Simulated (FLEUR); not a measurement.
Bulk modulus against volume for 8 crystals of space group Fm-3m, calculated under PBEsol with FLEUR, all-electron; the dashed line is the best power law.

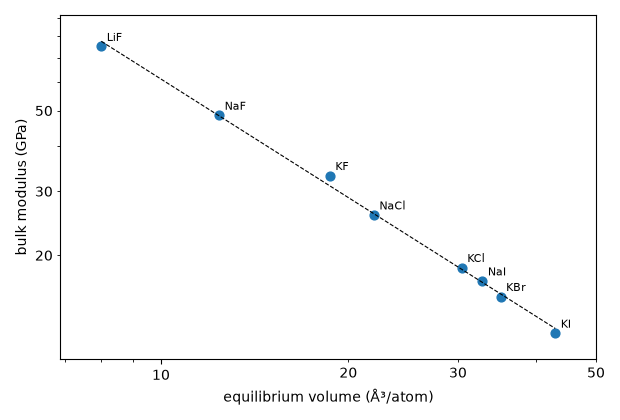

What exponent does the line have, and which crystal lies farthest from it?

The line is B0 ∝ V0^(-1.08), with a root mean square miss of 3 %. KF lies farthest (+7 %: 33.1 GPa at 18.68 Å³ an atom).
